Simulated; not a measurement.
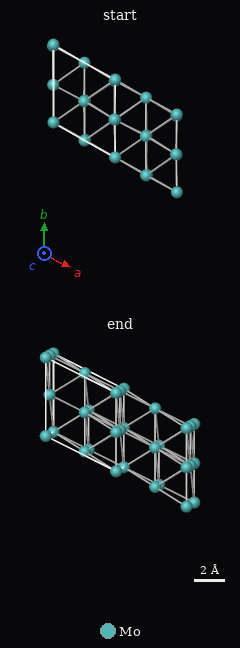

The structure of crystalline Mo (set up in P1) before (top) and after (bottom) a relaxation, at one scale.

The picture is a ball-and-stick view of the cell of the calculation, reduced to other axes, repeated 2 × 1 × 1 with one cell outlined, seen along the c axis. Lengths and directions refer to the drawn axes.

Case: all atoms moved at random, sigma 0.05 Å for each component, cell strained at random, sigma 0.06; relaxed back.

Theory: DFT PBE, scalar-relativistic, plane waves, PAW.

Input
```yaml
crystal:
  lattice:
    - [3.3998038123, -2.7028959717, 3.4503574576]
    - [-2.9457996059, 2.6227056947, 2.9161629742]
    - [-3.7190568838, -2.9419587661, -3.3701671806]
  atoms:
    - { symbol: Mo, position: [0.0001858116, 0.0055630178, 0.5026404768] }
    - { symbol: Mo, position: [0.5061152912, 0.0084093644, 0.5161660627] }
    - { symbol: Mo, position: [-0.0004214443, 0.4917043137, 0.4883929507] }
    - { symbol: Mo, position: [0.4862753666, 0.5003863821, 0.4886959616] }
    - { symbol: Mo, position: [0.0134925537, 0.0062672138, 0.006460365] }
    - { symbol: Mo, position: [0.5020932117, -0.0060715812, -0.0128035561] }
    - { symbol: Mo, position: [-0.0043972003, 0.4966550568, 0.0106622149] }
    - { symbol: Mo, position: [0.4966564099, 0.4970862327, -0.0002144755] }
basis:
  ecutwfc: 420
kpoints:
  mp_grid: { grid: [8, 8, 8] }
hamiltonian:
  xc: pbe
scf:
  occupations: { method: gaussian, width: 0.15 }
output:
  forces: true
  stress: true
  eigenvalues: true
relax:
  adjacent_minimum: "off"
  f_tol: 0.01
  max_steps: 80
  cell: { stress_tol: 0.1 }
```

Run as
```bash
dft run input.yaml --threads 2 --pin off --max-ram 5120MiB --backend cpu --events-out ev --progress --plain --runs-dir out
```

**Summarise the run.**

The run was cut off at its time limit before it had confirmed the relaxation, so the last structure need not be the relaxed one. The atom that moves furthest relative to the cell is Mo4 (0.081 Å roughly along [1 1 0]). Cell: a 4.905 → 5.474 Å (+11.6 %), b 5.364 → 5.474 Å (+2.0 %), c 5.547 → 5.474 Å (−1.3 %), α 104.4° → 109.5°, β 105.0° → 109.5°, γ 113.4° → 109.5°. Volume +6.2 %. Among the contacts that change: Mo4–Mo7 2.727 → 3.160 Å, Mo1–Mo6 2.814 → 3.160 Å, Mo2–Mo5 2.822 → 3.160 Å, Mo1–Mo3 2.406 → 2.737 Å. The space group (tolerance 0.01 Å) goes from P1 (No. 1) to Im-3m (No. 229). After 6 accepted moves (7 points after the start) the energy has fallen by 3.701 eV per cell of the calculation. The largest force component goes from 1.9 to 0.00043 eV/Å. The pressure goes from 26.84 to 0.00 GPa. At 1 point the geometry stayed and the basis and grid were re-selected for the new cell (energy shift of 14.2 meV per cell of the calculation at most each time). The run took 14 min on 2 threads of AMD EPYC 7R43 64-Core Processor (Zen 3) (shared host), peak memory 1.7 GiB.
